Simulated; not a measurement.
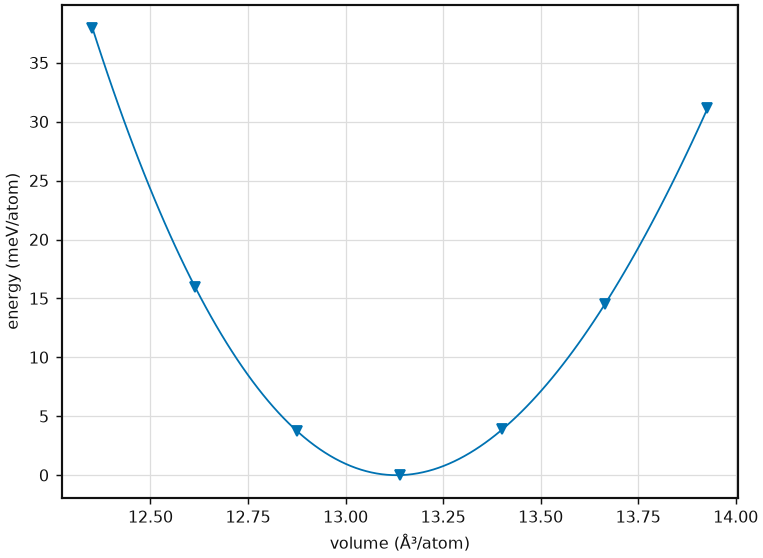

Plotted: energy against volume for NiPt, space group P4/mmm (No. 123).

Starting cell:
```
CELL_PARAMETERS angstrom
2.70994 0.00000 0.00000
0.00000 2.70994 0.00000
0.00000 0.00000 3.57832
ATOMIC_POSITIONS crystal
Pt 0.00000 0.00000 0.00000
Ni 0.50000 0.50000 0.50000
```

Method: plane-wave DFT, collinear spins; energies at scaled volumes of the given cell, shape and fractions fixed, counted from the fit's minimum, third-order Birch-Murnaghan fit. Level: r2SCAN, collinear spin.

- k mesh: 10×10×8
- occupations: Fermi–Dirac
- smearing width: 0.05 eV
- potentials: built-in PAW
- wave cutoff: 500 eV
- density cutoff: 2000 eV

This calculation gives: equilibrium volume 13.13 Å³/atom and bulk modulus 232 GPa.

Now the level changes from r2SCAN to PBEsol. The second calculation uses wave cutoff 420.0 eV. Predict the effect.

The equilibrium volume falls from 13.13 to 12.85 Å³/atom (−2.1 %) and the bulk modulus rises from 232 to 252 GPa (+8.6 %).

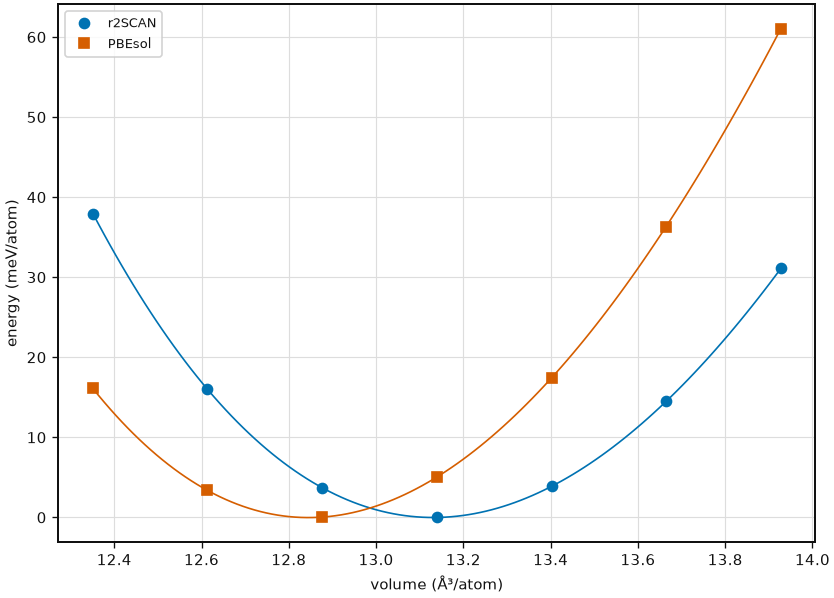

The two results together.

For r2SCAN, limits of the calculation: spin-orbit coupling left out, heavy elements; state may lie high; the atomic fractions, and in a volume scan the shape, are frozen while scaling, which makes layered, chain and framework solids too stiff.

For PBEsol, limits of the calculation: spin-orbit coupling left out, heavy elements; the atomic fractions, and in a volume scan the shape, are frozen while scaling, which makes layered, chain and framework solids too stiff.

V0 and the bulk modulus come from third-order Birch–Murnaghan fits.

Wall-clock times with 2 atoms in the input, where recorded: PBEsol single point (7 runs), 11 to 16 s each on one thread; r2SCAN single point (6 runs), 35 to 44 s each on one thread; PBEsol equation of state, 92 s on one thread; r2SCAN equation of state, 16 min on 2 threads. They ran on Intel Xeon at 2.3 GHz or Intel Xeon at 2.5 GHz (Skylake/Cascade Lake). The times give a sense of scale, and aren't a controlled comparison. The hosts were shared with other jobs. The program was a development build.
